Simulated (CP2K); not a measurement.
System: CoTe₂, space group P-3m1 (No. 164).

Structure:
```cif
data_structure
_symmetry_space_group_name_H-M 'P 1'
_symmetry_Int_Tables_number 1
_cell_length_a 3.7574
_cell_length_b 3.7574
_cell_length_c 5.6278
_cell_angle_alpha 90.000
_cell_angle_beta 90.000
_cell_angle_gamma 120.000
_cell_volume 68.81
loop_
_atom_site_label
_atom_site_type_symbol
_atom_site_fract_x
_atom_site_fract_y
_atom_site_fract_z
_atom_site_occupancy
Te1 Te 0.33333 0.66667 0.23538 1
Te2 Te 0.66667 0.33333 0.76462 1
Co1 Co 0.00000 0.00000 0.00000 1
```

Calculation (CP2K 2026.2): DFT in Gaussian orbitals with a plane-wave density, collinear spins; energies at scaled volumes of the given cell, shape and fractions fixed, counted from the fit's minimum, third-order Birch-Murnaghan fit. Level: PBE, collinear spin.

| setting | value |
| --- | --- |
| k mesh | 8×8×5 |
| occupations | Fermi–Dirac |
| smearing width | 0.05 eV |
| potentials | GTH PBE with UZH TZVP basis |
| density cutoff | 11560 eV |
| program settings | ngrids 4, basis sets Te TZVP-MOLOPT-PBE-GTH-q6, basis sets Co TZVP-MOLOPT-PBE-GTH-q17, cutoff ry 850 Ry, rel cutoff ry 60 Ry |

What does the calculation give for the energy and pressure against volume? The volume takes the values 21.56, 22.02, 22.48, 22.94, 23.39, 23.85, 24.31 Å³/atom.

A third-order Birch–Murnaghan fit gives V0 = 23.98 Å³/atom, B0 = 76.9 GPa and B′ = 4.9. The energy is 72.36 meV/atom at volume 21.56 Å³/atom and 1.05 meV/atom at 24.31 Å³/atom; the lowest computed point is at volume 23.85 Å³/atom (0.18 meV/atom), and no other minimum shows. The pressure falls from 10.61 GPa at volume 21.56 Å³/atom to −1.03 GPa at 24.31 Å³/atom, and changes sign near 23.98 Å³/atom.

```json
{"volume (Å³/atom)": "21.56", "energy (meV/atom)": "72.36", "pressure (GPa)": "10.61"}
{"volume (Å³/atom)": "22.02", "energy (meV/atom)": "45.65", "pressure (GPa)": "8.09"}
{"volume (Å³/atom)": "22.48", "energy (meV/atom)": "25.77", "pressure (GPa)": "5.84"}
{"volume (Å³/atom)": "22.94", "energy (meV/atom)": "11.97", "pressure (GPa)": "3.83"}
{"volume (Å³/atom)": "23.39", "energy (meV/atom)": "3.64", "pressure (GPa)": "2.03"}
{"volume (Å³/atom)": "23.85", "energy (meV/atom)": "0.18", "pressure (GPa)": "0.41"}
{"volume (Å³/atom)": "24.31", "energy (meV/atom)": "1.05", "pressure (GPa)": "-1.03"}
```

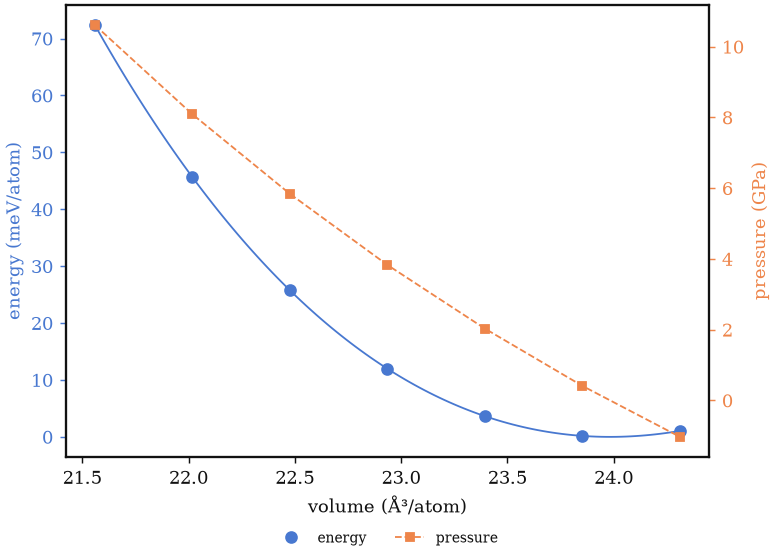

Limits of the calculation: shape and atomic fractions are frozen while scaling, which makes layered, chain and framework solids too stiff.

The PBE equation of state behind this (3 atoms in its input) took 9.4 min of wall time on one thread of Arm Neoverse V1. The host was shared with other jobs.
